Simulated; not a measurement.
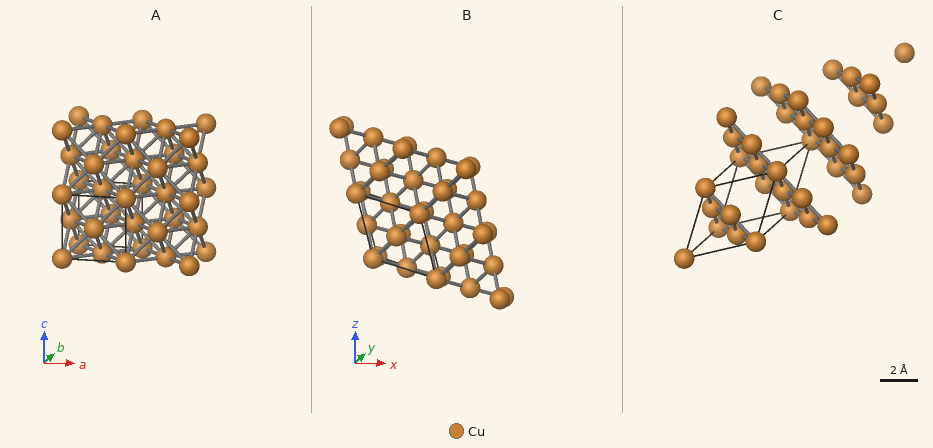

A crystal of Cu (Fm-3m): the ratio of the cell's length along [111] to its lengths across, counted as 1 for the reference, is changed at fixed volume (a trigonal path), with the atoms kept at their fractional coordinates. x, y and z are the Cartesian axes of the input. A ball-and-stick model of the conventional cell (4 times the calculation's cell), repeated 2 × 1 × 2 with one cell outlined, seen slightly off an axis. Lengths and directions refer to the drawn axes.

These are results of an electronic-structure code, DFT PBE, scalar-relativistic, plane waves, PAW, not measurements. Settings: plane-wave cutoff 420 eV; k-point mesh 24 × 24 × 24; occupations gaussian; smearing width 0.15 eV; no spin polarisation. Energies (free energies at the smearing named) are counted from the cell as listed in its source, which wasn't relaxed.

**Rank the frames from lowest to highest energy.**

Lowest first: A (the relative ratio 1.00, 0 meV/atom), B (the relative ratio 0.50, 614 meV/atom), C (the relative ratio 2.00, 2406 meV/atom). Over the whole scan: the lowest computed point lies at the relative ratio 1.00 (0 meV/atom). The end points stand at 614 meV/atom (0.50) and 2406 meV/atom (2.00). The unrelaxed reference is under a pressure of 1.8 GPa. The distortion takes the space group from Fm-3m to R-3m, except for Pm-3m at 0.50. At the relative ratio 2.00 the cell of the drawing goes a 3.615 → 4.058 Å, b 3.615 → 4.058 Å, c 3.615 → 4.058 Å, α 90.0° → 60.0°, β 90.0° → 60.0°, γ 90.0° → 60.0°.

Run times: 11 of the runs behind this (PBE single point) needed 5.2 to 24 s of wall time each (median 16 s), on one thread of Intel Xeon Platinum 8259CL (Skylake/Cascade Lake). Launch command: `dft run input.yaml --threads 1 --pin off --max-ram 2560MiB --backend cpu --events-out ev --progress --plain --runs-dir out`. The hosts were shared with other jobs. The program was a development build.
